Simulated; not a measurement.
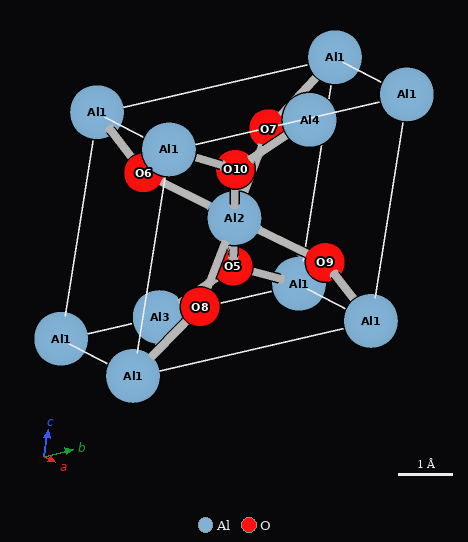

*The structure as given in the input (ball-and-stick view of the reduced cell, seen slightly off an axis; atoms are numbered from 1 in the order of the input). An atom can appear more than once, as a periodic image.*

Near neighbours in the periodic cell (some may lie outside the picture): Al has 6 O at 1.83 to 2.02 Å; O has 4 Al at 1.83 to 2.02 Å.

## Single-point calculation, with input and output: Al2O3

Al2O3 (R3, 10 atoms in the cell), computed with DFT r2SCAN, scalar-relativistic, plane waves, PAW, no spin polarisation.

The structure derives from a Materials Project entry. It belongs to a series of runs on one base structure; here: mode 4 (282.5 1/cm) frozen in, largest displacement +0.025 A. Figures and captions count atoms from 1; the log counts them from 0 in places.

**Input file**
```yaml
crystal:
  lattice:
    - [2.4009231859, 1.3861736477, 4.4684474854]
    - [-2.4009231859, 1.3861736477, 4.4684474854]
    - [0.0, -2.7723472953, 4.4684474854]
  atoms:
    - { symbol: Al, position: [0.0018649281, 0.0018649281, 0.0018649281] }
    - { symbol: Al, position: [0.4995440784, 0.4995440784, 0.4995440784] }
    - { symbol: Al, position: [0.6922461804, 0.6922461804, 0.6922461804] }
    - { symbol: Al, position: [0.3057401838, 0.3057401838, 0.3057401838] }
    - { symbol: O, position: [0.3970693503, 0.1073758213, 0.7205901841] }
    - { symbol: O, position: [0.8920618675, 0.2794102591, 0.6045121955] }
    - { symbol: O, position: [0.2794102591, 0.6045121955, 0.8920618675] }
    - { symbol: O, position: [0.7205901841, 0.3970693503, 0.1073758213] }
    - { symbol: O, position: [0.1073758213, 0.7205901841, 0.3970693503] }
    - { symbol: O, position: [0.6045121955, 0.8920618675, 0.2794102591] }
basis:
  ecutwfc: 500
kpoints:
  mp_grid: { grid: [6, 6, 6] }
hamiltonian:
  xc: r2scan
scf:
  occupations: { method: gaussian, width: 0.05 }
output:
  forces: true
  stress: true
  eigenvalues: true
  write_density: true
  write_potential: true
  elf: true
  volumetric_format: npy
```

Hardware: 2 threads of Arm Neoverse V2, 24 GiB of memory available, shared host.

Command:
```bash
dft run input.yaml --threads 2 --pin off --max-ram 5120MiB --backend cpu --events-out ev --progress --plain --runs-dir out
```

**Output**
```
Engine: dft, aarch64-unknown-linux-gnu
Pseudopotentials: kind: paw
Pseudopotential: Al, paw, valence charge 3, recommended cutoff 500 eV (meta_gga), Al.paw
Pseudopotential: O, paw, valence charge 6, recommended cutoff 500 eV (meta_gga), O.paw
Functional definition: r2SCAN
  parameter k0 = 0.174
  parameter k1 = 0.065
  parameter a1 = 4.9479
  exchange = r2scan_x(k0 = k0, k1 = k1, a1 = a1)
  correlation = r2scan_c
Crystal: 10 atoms, lattice volume = 89.229 Å³
Basis set: ecut = 500 eV, 2237 PW (Γ), exchange–correlation on 160×160×160 points (64 copies of the dense FFT grid, shifted against one another)
Bands: 34, of which v1, the nominal top of the filled ones, is band 24 counted from 1 (23 counted from 0)
Symmetry: 3 space group operations
Space group: R3 (ITA 146), of the structure as read, at distance tolerance 4.5e-5 Å
k-points: 40 of 216 (time reversal used)
Non-local potential: Al, projectors of the file, l = 0: 2, l = 1: 2, l = 2: 1
Non-local potential: O, projectors of the file, l = 0: 2, l = 1: 2, l = 2: 1
PAW form: soft (Blöchl's): semilocal exchange-correlation on the pseudo side does not see the compensation charge
PAW frozen core: Al, regenerated for the run's functional (the file was generated under x = pbe(κ = 0.804, μ = 0.2195149727645171), c = pbe(β = 0.06672455060314922))
PAW frozen core: O, regenerated for the run's functional (the file was generated under x = pbe(κ = 0.804, μ = 0.2195149727645171), c = pbe(β = 0.06672455060314922))
PAW one-centre angular grid: Al, 302 points (default); XC on 160 Gauss nodes
PAW one-centre angular grid: O, 302 points (default); XC on 160 Gauss nodes
Initial density: superposition of atomic densities (neutral atoms: chi_scale 0, normalization atom), corrected by the library's trained network
Initial wavefunctions: pseudopotential atomic-orbital guess
Functional: x = r2scan, c = r2scan; τ floored in thin density (d = 2e-4 eV/Å³)
SCF iter   1: F=—  HF=-5589.295755 eV  |F-HF|=—  |Δ(HF+E_count)|=         —  Δρ=8.10e-3  dr2=5.70e-2  dr2_τ=6.34e-1  ethr=1.77e-3  ⟨swp⟩=8.4  Hψ=7987  notcnv=0  defer=24
preconditioner: auto → Resta (q_TF=auto, 2.460 Å⁻¹)  ε∞=3.1  [insulator: Δε(μ)=6.828 eV  Ē_g=18.749 eV  σ=0.050 eV  W_gap=1.00  n_scr=20 (ndim 8)  ℏωp=27.2 eV  f_vac=0.004  D(μ)=0.00/eV (n_scr^D=0)  ε∞_Penn≈3.1]
SCF iter   2: F=—  HF=-5589.839011 eV  |F-HF|=—  |Δ(HF+E_count)|=   5.43e-1  Δρ=5.85e-3  dr2=2.45e-2  dr2_τ=1.02e-3  ethr=1.19e-4  ⟨swp⟩=3.0  Hψ=3112  notcnv=0  defer=162
SCF iter   3: F=—  HF=-5589.835955 eV  |F-HF|=—  |Δ(HF+E_count)|=   3.06e-3  Δρ=2.25e-3  dr2=3.67e-3  dr2_τ=2.37e-4  ethr=5.11e-5  ⟨swp⟩=2.2  Hψ=2200  notcnv=0  defer=162
SCF iter   4: F=—  HF=-5589.835489 eV  |F-HF|=—  |Δ(HF+E_count)|=   4.66e-4  Δρ=6.46e-4  dr2=3.78e-4  dr2_τ=4.87e-5  ethr=7.64e-6  ⟨swp⟩=2.0  Hψ=2186  notcnv=0  defer=162
SCF iter   5: F=—  HF=-5589.835420 eV  |F-HF|=—  |Δ(HF+E_count)|=   6.86e-5  Δρ=2.31e-4  dr2=5.08e-5  dr2_τ=9.52e-7  ethr=7.87e-7  ⟨swp⟩=2.4  Hψ=2150  notcnv=0  defer=162
SCF iter   6: F=—  HF=-5589.835411 eV  |F-HF|=—  |Δ(HF+E_count)|=   8.82e-6  Δρ=6.19e-5  dr2=3.54e-6  dr2_τ=9.50e-8  ethr=1.06e-7  ⟨swp⟩=2.5  Hψ=2150  notcnv=0  defer=162
SCF iter   7: F=—  HF=-5589.835410 eV  |F-HF|=—  |Δ(HF+E_count)|=   7.99e-7  Δρ=1.58e-5  dr2=2.31e-7  dr2_τ=9.66e-9  ethr=7.37e-9  ⟨swp⟩=2.3  Hψ=2044  notcnv=0  defer=162
SCF iter   8: F=-5589.835410 eV  HF=-5589.835410 eV  |F-HF|=1.84e-10  |Δ(HF+E_count)|=   5.82e-8  Δρ=2.02e-6  dr2=4.23e-9  dr2_τ=3.65e-10  ethr=2.08e-10  ⟨swp⟩=16.7  Hψ=10295  notcnv=0
SCF 1 converged in 8 iterations: F = -5589.835410 eV  dr2 = 4.23e-9
  greatest PAW one-centre occupation: 0.867 electrons in one spin orbital (limit 2), on the O atom at site 7 (counted from 0), in its partial waves of l = 0
```

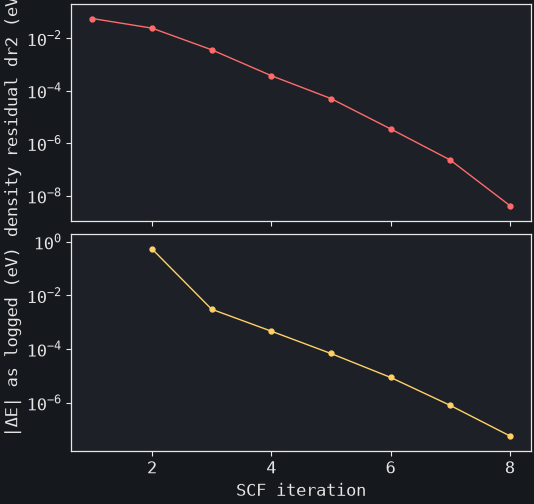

*Convergence of the self-consistent field: density residual dr2 and size of the energy change against the SCF iteration.*

The residual falls at every step.

```
SCF converged after 8 iterations
Free energy (F): -5589.835410 eV
Harris-Foulkes:  -5589.835410 eV  (|F-HF|=1.84e-10)
Internal energy: -5589.835410 eV  (E = F + TS)
E sigma→0 (E₀):  -5589.835410 eV
Fermi energy:    9.974725 eV
--- Per-component energies (eV) ---
  E_band       = -0.870425
  E_kinetic    = 1192.028756
  E_local      = -2153.868423  (includes V_loc(G=0)·N_el)
  E_nonlocal   = 318.343927
  E_hartree    = 807.251044
  E_xc         = -601.131915
  E_vxc        = -778.970955  (∫ρ·V_xc dr)
  E_paw        = -2856.356583  (= ΣΔE_a)
  E_vpaw       = -240.443497  (= ΣTr[D̂ρ^β])
  E_aug_tail   = 0.006301  (compensation charges beyond the density's cutoff)
  E_vtau       = 47.529461  (kinetic-family band-sum trace: ∫τ·v_τ [+ j·A + Jᵃ·Aᵃ] dr)
  E_ewald      = -2295.676440
  E_core_change = -0.432078  (= ΣΔE_core)
  E_smearing   = -0.000000  (= −TS)
  E_closure    = 0.000000  (closes the sum)
  Σ components = -5589.835410   (vs F -5589.835410, Δ=0.00e0)
--- Forces (eV/Å), atoms counted from 1 ---
  atom   1  Al    -0.00000000    -0.00000000    -0.19797889
  atom   2  Al     0.00000000     0.00000000     0.04823394
  atom   3  Al     0.00000000     0.00000000     0.10986776
  atom   4  Al    -0.00000000     0.00000000     0.10414133
  atom   5  O     -0.01232219    -0.00214123    -0.00721182
  atom   6  O      0.00206972     0.01273043    -0.01420401
  atom   7  O      0.00999002    -0.00815765    -0.01420401
  atom   8  O      0.00801545    -0.00960071    -0.00721182
  atom   9  O      0.00430674     0.01174194    -0.00721182
  atom  10  O     -0.01205974    -0.00457278    -0.01420401
  max |Σ_I F_I| component: 1.66e-5 eV/Å
--- Stress (GPa, compression-positive) ---
        0.021995       0.000014      -0.000000
       -0.000014       0.021995       0.000000
       -0.000000       0.000000       0.032392
  P = ⅓ Tr σ = 0.0255 GPa (0.255 kbar)
--- Band table (eV; the first three rows and the last of 40) ---
  k-point 0: bands = ["-13.6094", "-11.2857", "-10.9604", "-10.9604", "-10.9398", "-10.9398", "-0.0960", "1.0182", "1.4157", "1.4157", "1.7114", "2.0219", "2.0219", "3.4592", "3.7220", "5.1043", "5.1043", "5.5202", "5.5202", "5.7284", "5.7284", "6.4883", "6.5077", "6.5077", "13.4212", "16.5067", "18.4854", "19.1926", "19.3010", "19.3010", "20.0707", "20.3438", "20.3438", "20.9158"]
  k-point 1: bands = ["-13.4741", "-11.3564", "-11.1580", "-11.1169", "-10.8613", "-10.8186", "-0.0163", "0.8268", "1.2134", "1.3609", "1.8652", "2.3708", "2.4677", "3.7951", "4.1450", "4.7175", "4.9021", "5.3417", "5.4589", "5.5550", "5.6112", "6.1909", "6.4595", "6.5106", "14.0254", "16.9187", "17.9238", "18.6672", "19.0246", "19.3847", "19.9110", "20.2482", "20.6692", "21.0646"]
  k-point 2: bands = ["-13.0948", "-11.8359", "-11.2549", "-11.1365", "-10.8589", "-10.7837", "0.1560", "0.4929", "1.4054", "1.5691", "1.9187", "2.8979", "3.3665", "4.0059", "4.1352", "4.2611", "4.7948", "4.8404", "5.2014", "5.4459", "5.6418", "5.8902", "6.3409", "6.4009", "15.3178", "17.1878", "17.4317", "17.8754", "18.6599", "19.2464", "19.5917", "19.8944", "20.3746", "20.7875"]
  k-point 39: bands = ["-13.2133", "-11.9021", "-11.0355", "-11.0355", "-10.8798", "-10.8798", "0.4981", "1.2193", "1.9791", "1.9791", "2.1320", "2.1320", "2.6553", "3.4654", "3.5498", "4.5108", "4.5734", "4.5734", "5.1070", "5.1070", "5.6939", "5.6939", "6.4573", "6.4573", "15.7339", "15.7671", "18.1847", "18.9668", "20.0619", "20.0619", "20.0847", "20.3567", "20.4499", "20.4499"]
```

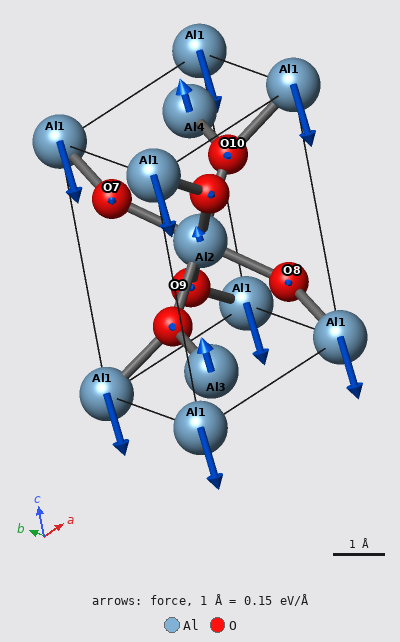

*Forces on the atoms as blue arrows (ball-and-stick view of the reduced cell, seen slightly off an axis; atoms are numbered from 1 in the order of the input).*

The largest act on Al1 (0.20 eV/Å); Al3 (0.11 eV/Å); Al4 (0.10 eV/Å). The geometry is not a stationary point of this energy.

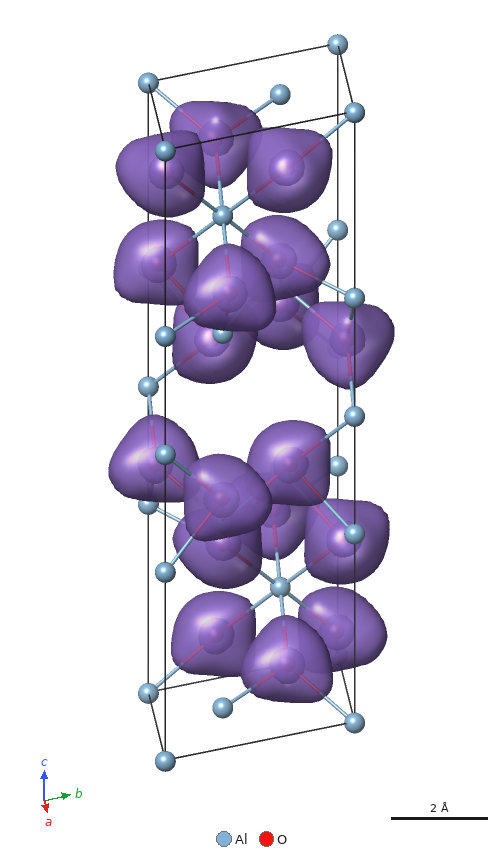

*Isosurface of the ELF at 0.7 (purple), seen at an oblique angle. Only the valence region is drawn (cores and ρ < 0.01 e/Å³ removed). Sticks mark near contacts. The outline is the cell set on symmetry axes.*

Along the contacts the grid gives the following. Al–O (1.83 Å): the ELF is about 0.85 at the midpoint. Al–O (1.90 Å): the ELF is about 0.80 at the midpoint. In a PAW calculation such maps are meaningful between the atoms, not at the nuclei.

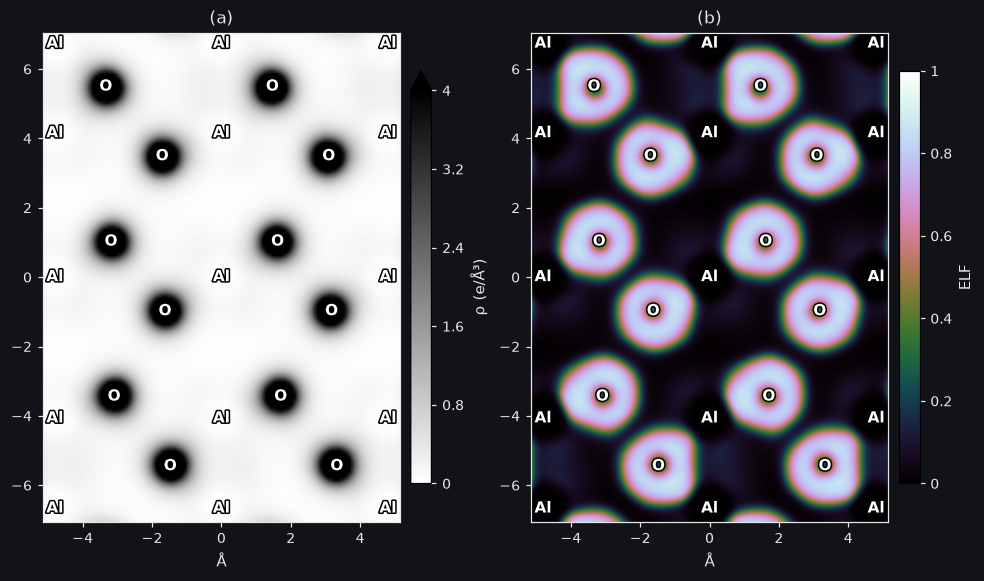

*(a) valence charge density (pseudo); (b) ELF on the (100) plane of the conventional cell.*

Atoms in the plane: Al and O. Al–O (1.83 Å): ρ is about 0.7 e/Å³ halfway; the ELF is about 0.80 at the midpoint. Al–O (1.92 Å): ρ is about 0.57 e/Å³ halfway; the ELF is about 0.80 at the midpoint. Al–O (1.99 Å): ρ is about 0.51 e/Å³ halfway; the ELF is about 0.75 at the midpoint. Away from the nuclei the density in this plane falls to 0.02 e/Å³ at its lowest.

**Results in brief**

- outcome: converged
- space group (tolerance 0.01 Å): R3 (146)
- electrons treated: 48
- free energy: −5589.8354 eV
- Fermi energy: 9.975 eV
- gap on the k-point mesh: 6.89 eV
- pressure: 0.03 GPa
- largest force (length of the vector): 0.198 eV/Å
- wall time: 17 s (CPU time 33 s)
- peak memory: 0.6 GiB
